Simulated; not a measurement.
## Run report: Ta, geometry relaxation (part 3 of 3)

Continued. System: Ta (slab, 12 atoms in the cell). Method: DFT PBE+D3(BJ), scalar-relativistic, plane waves, PAW, no spin polarisation; cutoff 420 eV, 4×4×1 k-mesh, Gaussian smearing of 0.1 eV. The structure derives from an entry of the Crystallography Open Database. The input holds or restrains some coordinates. It belongs to a series of runs on one base structure; here: clean slab, lower planes held.

Geometry of the input (Å; fractional positions):
```
5.6897  0.0000  0.0000
-1.8966  5.3643  0.0000
0.0000  0.0000  20.6456
Ta 0.2500  0.2500  0.3875
Ta 0.2500  0.7500  0.3875
Ta 0.7500  0.2500  0.3875
Ta 0.7500  0.7500  0.3875
Ta 0.5000  0.5000  0.5000
Ta 0.5000  0.0000  0.5000
Ta 0.0000  0.5000  0.5000
Ta 0.0000  0.0000  0.5000
Ta 0.7500  0.7500  0.6125
Ta 0.7500  0.2500  0.6125
Ta 0.2500  0.7500  0.6125
Ta 0.2500  0.2500  0.6125
```

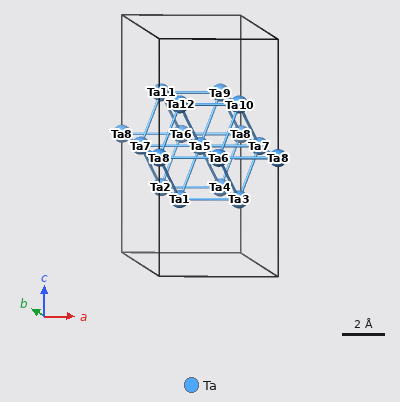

The geometry at step 3 of the log (ball-and-stick view of the cell of the calculation, with the vacuum cut short, seen slightly off an axis; atoms are numbered from 1 in the order of the input).

## Log, continued
```
--- Forces (eV/Å), atoms counted from 1 ---
  atom   1  Ta     0.00000000    -0.00000000     0.04201272
  atom   2  Ta     0.00000000    -0.00000000     0.04201272
  atom   3  Ta    -0.00000000    -0.00000000     0.04201272
  atom   4  Ta    -0.00000000    -0.00000000     0.04201272
  atom   5  Ta     0.00000000     0.00000000    -0.02378943
  atom   6  Ta     0.00000000     0.00000000    -0.02378943
  atom   7  Ta    -0.00000000     0.00000000    -0.02378943
  atom   8  Ta     0.00000000     0.00000000    -0.02378943
  atom   9  Ta     0.00000000     0.00000000    -0.01821498
  atom  10  Ta     0.00000000     0.00000000    -0.01821498
  atom  11  Ta     0.00000000     0.00000000    -0.01821498
  atom  12  Ta    -0.00000000     0.00000000    -0.01821498
  max |Σ_I F_I| component: 3.32e-5 eV/Å
--- Band table (eV; the first three rows and the last of 7) ---
  k-point 0: bands = ["-63.9704", "-63.9624", "-63.9017", "-63.9017", "-63.8999", "-63.8999", "-63.8599", "-63.8552", "-63.6311", "-63.5766", "-63.5766", "-63.5260", "-31.0078", "-31.0078", "-31.0025", "-30.9556", "-30.9257", "-30.9007", "-30.9007", "-30.8884", "-30.8884", "-30.6384", "-30.6335", "-30.6302", "-30.6067", "-30.5172", "-30.5172", "-30.5162", "-30.4441", "-30.2862", "-30.2862", "-30.1804", "-30.1804", "-30.1593", "-30.1289", "-30.0888", "-30.0143", "-30.0143", "-29.9405", "-29.8872", "-29.8870", "-29.8868", "-29.8736", "-29.8736", "-29.7164", "-29.7122", "-29.7122", "-29.6629", "-3.9228", "-2.2316", "-1.1978", "-0.6655", "-0.6655", "-0.5203", "-0.5149", "-0.5149", "-0.2185", "-0.0493", "0.3745", "0.3745", "0.3874", "1.7581", "1.8938", "1.8938", "1.8993", "1.9221", "1.9221", "1.9870", "1.9870", "2.3711", "2.6752", "3.0031", "3.1595", "3.2448", "3.2448", "3.6877", "3.9731", "4.0422", "4.0422", "4.6121", "4.6285", "4.7082", "4.7100", "5.1401", "5.1401", "5.3385", "6.1206", "6.1206", "6.1398", "6.3345", "6.7416", "6.8379", "6.8938", "7.0057"]
  k-point 1: bands = ["-63.9603", "-63.9534", "-63.9116", "-63.9094", "-63.8955", "-63.8935", "-63.8660", "-63.8618", "-63.6231", "-63.5846", "-63.5692", "-63.5334", "-30.9689", "-30.9279", "-30.9158", "-30.9072", "-30.8735", "-30.8690", "-30.8499", "-30.8310", "-30.7586", "-30.6593", "-30.6520", "-30.6399", "-30.5736", "-30.5337", "-30.5323", "-30.4976", "-30.4647", "-30.3169", "-30.2490", "-30.2268", "-30.2254", "-30.2180", "-30.1292", "-30.1137", "-30.0954", "-30.0096", "-29.9537", "-29.9441", "-29.9131", "-29.9051", "-29.8982", "-29.8723", "-29.8123", "-29.8093", "-29.7119", "-29.6954", "-3.4226", "-1.7509", "-1.0034", "-0.6828", "-0.4577", "-0.2613", "-0.1704", "-0.1034", "0.1707", "0.1825", "0.4464", "0.8426", "0.9668", "1.7726", "1.8454", "1.9673", "2.0258", "2.0355", "2.0920", "2.1413", "2.2875", "2.3326", "2.7062", "2.8149", "2.8667", "2.9811", "3.0039", "3.3816", "3.5317", "3.5466", "3.9536", "4.0450", "4.0537", "4.1458", "4.1538", "4.3707", "4.8244", "5.1405", "5.2630", "5.3469", "6.0738", "6.1177", "6.4592", "6.6203", "6.6374", "6.7257"]
  k-point 2: bands = ["-63.9359", "-63.9359", "-63.9316", "-63.9316", "-63.8806", "-63.8806", "-63.8778", "-63.8778", "-63.6039", "-63.6039", "-63.5513", "-63.5513", "-30.8816", "-30.8816", "-30.8384", "-30.8384", "-30.8300", "-30.8300", "-30.7592", "-30.7592", "-30.6973", "-30.6973", "-30.5862", "-30.5862", "-30.4940", "-30.4940", "-30.4730", "-30.4730", "-30.4254", "-30.4254", "-30.3955", "-30.3955", "-30.3203", "-30.3203", "-30.0975", "-30.0975", "-30.0375", "-30.0375", "-29.9909", "-29.9909", "-29.9819", "-29.9819", "-29.9227", "-29.9227", "-29.8782", "-29.8782", "-29.7081", "-29.7081", "-2.1822", "-2.1822", "-0.7852", "-0.7852", "0.3316", "0.3316", "0.3567", "0.3567", "0.4773", "0.4773", "1.0677", "1.0677", "1.7162", "1.7162", "1.7315", "1.7315", "1.9607", "1.9607", "2.0581", "2.0581", "2.4879", "2.4879", "2.7948", "2.7948", "2.8290", "2.8290", "2.9912", "2.9912", "3.0827", "3.0827", "3.2470", "3.2470", "3.6631", "3.6631", "3.8768", "3.8768", "4.8990", "4.8990", "5.2626", "5.2626", "5.3154", "5.3154", "5.4408", "5.4408", "6.5390", "6.5390"]
  k-point 6: bands = ["-63.9153", "-63.9153", "-63.9090", "-63.9090", "-63.9018", "-63.9018", "-63.9000", "-63.9000", "-63.5789", "-63.5789", "-63.5765", "-63.5765", "-30.8059", "-30.8059", "-30.7472", "-30.7472", "-30.7418", "-30.7418", "-30.5669", "-30.5669", "-30.5240", "-30.5240", "-30.5166", "-30.5166", "-30.4422", "-30.4422", "-30.4303", "-30.4303", "-30.4288", "-30.4288", "-30.4039", "-30.4039", "-30.3879", "-30.3879", "-30.3072", "-30.3072", "-30.1599", "-30.1599", "-30.1587", "-30.1587", "-29.9941", "-29.9941", "-29.9431", "-29.9431", "-29.9273", "-29.9273", "-29.9023", "-29.9023", "-1.6348", "-1.6348", "-0.1176", "-0.1176", "-0.0935", "-0.0935", "0.5721", "0.5721", "0.9016", "0.9016", "1.8757", "1.8757", "1.8760", "1.8760", "1.8976", "1.8976", "2.0946", "2.0946", "2.2606", "2.2606", "2.6316", "2.6316", "2.6645", "2.6645", "3.2785", "3.2785", "3.3126", "3.3126", "3.3968", "3.3968", "3.5685", "3.5685", "3.6032", "3.6032", "4.0155", "4.0155", "4.4179", "4.4179", "4.5255", "4.5255", "5.2610", "5.2610", "5.4448", "5.4448", "5.6593", "5.6593"]
--- Relaxed structure (5 steps of the walk, 3 accepted, 0 SCFs on fresh bases) ---
  F+E_penalty+E_count = -119183.11772956 eV   max|allowed force component| = 2.379e-2 eV/Å
  atoms:
    - { symbol: Ta, position: [0.25, 0.24999999999999997, 0.3874914624] }
    - { symbol: Ta, position: [0.25000000000000006, 0.75, 0.3874914624] }
    - { symbol: Ta, position: [0.75, 0.25, 0.3874914624] }
    - { symbol: Ta, position: [0.75, 0.75, 0.3874914624] }
    - { symbol: Ta, position: [0.5, 0.49999999999999994, 0.4977673829595356] }
    - { symbol: Ta, position: [0.5, 4.769903858516982e-19, 0.4977673829595356] }
    - { symbol: Ta, position: [2.7755575615628914e-17, 0.49999999999999994, 0.4977673829595356] }
    - { symbol: Ta, position: [1.5899679528137444e-19, 4.76990385837035e-19, 0.4977673829595356] }
    - { symbol: Ta, position: [0.75, 0.75, 0.6078282326078315] }
    - { symbol: Ta, position: [0.75, 0.25, 0.6078282326078315] }
    - { symbol: Ta, position: [0.25000000000000006, 0.75, 0.6078282326078315] }
    - { symbol: Ta, position: [0.25, 0.24999999999999997, 0.6078282326078315] }
```

## Trajectory as extended XYZ (Å, eV, eV/Å), 5 frames, from step=1 to step=5
```
12
Lattice="5.6897 0.0000 0.0000 -1.8966 5.3643 0.0000 0.0000 0.0000 20.6456" Properties=species:S:1:pos:R:3:forces:R:3 step=1 energy=-119183.04553
Ta    0.9483    1.3411    8.0000    0.0000   0.0000   0.3172
Ta    0.0000    4.0232    8.0000    0.0000   0.0000   0.3172
Ta    3.7931    1.3411    8.0000    0.0000   0.0000   0.3172
Ta    2.8448    4.0232    8.0000    0.0000   0.0000   0.3172
Ta    1.8966    2.6821   10.3228    0.0000   0.0000   0.0000
Ta    2.8448    0.0000   10.3228    0.0000   0.0000   0.0000
Ta   -0.9483    2.6821   10.3228    0.0000   0.0000   0.0000
Ta    0.0000    0.0000   10.3228    0.0000   0.0000   0.0000
Ta    2.8448    4.0232   12.6456    0.0000   0.0000  -0.3172
Ta    3.7931    1.3411   12.6456    0.0000   0.0000  -0.3172
Ta    0.0000    4.0232   12.6456    0.0000   0.0000  -0.3172
Ta    0.9483    1.3411   12.6456    0.0000   0.0000  -0.3172
12
Lattice="5.6897 0.0000 0.0000 -1.8966 5.3643 0.0000 0.0000 0.0000 20.6456" Properties=species:S:1:pos:R:3:forces:R:3 step=2 energy=-119183.04541 accepted=F
Ta    0.9483    1.3411    8.0000    0.0000   0.0000  -0.2808
Ta    0.0000    4.0232    8.0000    0.0000   0.0000  -0.2808
Ta    3.7931    1.3411    8.0000    0.0000   0.0000  -0.2808
Ta    2.8448    4.0232    8.0000    0.0000   0.0000  -0.2808
Ta    1.8966    2.6821   10.2383    0.0000   0.0000  -0.1851
Ta    2.8448    0.0000   10.2383    0.0000   0.0000  -0.1851
Ta   -0.9483    2.6821   10.2383    0.0000   0.0000  -0.1851
Ta    0.0000    0.0000   10.2383    0.0000   0.0000  -0.1851
Ta    2.8448    4.0232   12.4475    0.0000   0.0000   0.4659
Ta    3.7931    1.3411   12.4475    0.0000   0.0000   0.4659
Ta    0.0000    4.0232   12.4475    0.0000   0.0000   0.4659
Ta    0.9483    1.3411   12.4475    0.0000   0.0000   0.4659
12
Lattice="5.6897 0.0000 0.0000 -1.8966 5.3643 0.0000 0.0000 0.0000 20.6456" Properties=species:S:1:pos:R:3:forces:R:3 step=3 energy=-119183.04553
Ta    0.9483    1.3411    8.0000    0.0000   0.0000   0.3174
Ta    0.0000    4.0232    8.0000    0.0000   0.0000   0.3174
Ta    3.7931    1.3411    8.0000    0.0000   0.0000   0.3174
Ta    2.8448    4.0232    8.0000    0.0000   0.0000   0.3174
Ta    1.8966    2.6821   10.3228    0.0000   0.0000   0.0000
Ta    2.8448    0.0000   10.3228    0.0000   0.0000   0.0000
Ta   -0.9483    2.6821   10.3228    0.0000   0.0000   0.0000
Ta    0.0000    0.0000   10.3228    0.0000   0.0000   0.0000
Ta    2.8448    4.0232   12.6456    0.0000   0.0000  -0.3174
Ta    3.7931    1.3411   12.6456    0.0000   0.0000  -0.3174
Ta    0.0000    4.0232   12.6456    0.0000   0.0000  -0.3174
Ta    0.9483    1.3411   12.6456    0.0000   0.0000  -0.3174
12
Lattice="5.6897 0.0000 0.0000 -1.8966 5.3643 0.0000 0.0000 0.0000 20.6456" Properties=species:S:1:pos:R:3:forces:R:3 step=4 energy=-119183.04522 accepted=F
Ta    0.9483    1.3411    8.0000    0.0000   0.0000  -0.2812
Ta    0.0000    4.0232    8.0000    0.0000   0.0000  -0.2812
Ta    3.7931    1.3411    8.0000    0.0000   0.0000  -0.2812
Ta    2.8448    4.0232    8.0000    0.0000   0.0000  -0.2812
Ta    1.8966    2.6821   10.2382    0.0000   0.0000  -0.1853
Ta    2.8448    0.0000   10.2382    0.0000   0.0000  -0.1853
Ta   -0.9483    2.6821   10.2382    0.0000   0.0000  -0.1853
Ta    0.0000    0.0000   10.2382    0.0000   0.0000  -0.1853
Ta    2.8448    4.0232   12.4473    0.0000   0.0000   0.4665
Ta    3.7931    1.3411   12.4473    0.0000   0.0000   0.4665
Ta    0.0000    4.0232   12.4473    0.0000   0.0000   0.4665
Ta    0.9483    1.3411   12.4473    0.0000   0.0000   0.4665
12
Lattice="5.6897 0.0000 0.0000 -1.8966 5.3643 0.0000 0.0000 0.0000 20.6456" Properties=species:S:1:pos:R:3:forces:R:3 step=5 energy=-119183.11773
Ta    0.9483    1.3411    8.0000    0.0000   0.0000   0.0420
Ta    0.0000    4.0232    8.0000    0.0000   0.0000   0.0420
Ta    3.7931    1.3411    8.0000    0.0000   0.0000   0.0420
Ta    2.8448    4.0232    8.0000    0.0000   0.0000   0.0420
Ta    1.8966    2.6821   10.2767    0.0000   0.0000  -0.0238
Ta    2.8448    0.0000   10.2767    0.0000   0.0000  -0.0238
Ta   -0.9483    2.6821   10.2767    0.0000   0.0000  -0.0238
Ta    0.0000    0.0000   10.2767    0.0000   0.0000  -0.0238
Ta    2.8448    4.0232   12.5490    0.0000   0.0000  -0.0182
Ta    3.7931    1.3411   12.5490    0.0000   0.0000  -0.0182
Ta    0.0000    4.0232   12.5490    0.0000   0.0000  -0.0182
Ta    0.9483    1.3411   12.5490    0.0000   0.0000  -0.0182
```

## Key numbers

```csv
quantity,value
outcome,converged under the restraints of the input
electrons treated,156
free energy,−119183.1177 eV
"work function, top face",4.76 eV
"work function, bottom face",4.76 eV
Fermi energy,3.494 eV
gap on the k-point mesh,none (metallic)
final volume,630.13 Å³
work function (upper face),4.76 eV
"largest force (length of the vector) at the end, held atoms and coordinates included",0.042 eV/Å
hardware,"4 threads of Arm Neoverse V1, 24 GiB of memory available, shared host"
wall time,79 s (CPU time 5.2 min)
peak memory,1.5 GiB
```

## Remarks

Warnings of the run: the exchange-correlation potential is rough where the density is thin. Spin–orbit coupling is left out, which matters for Ta.
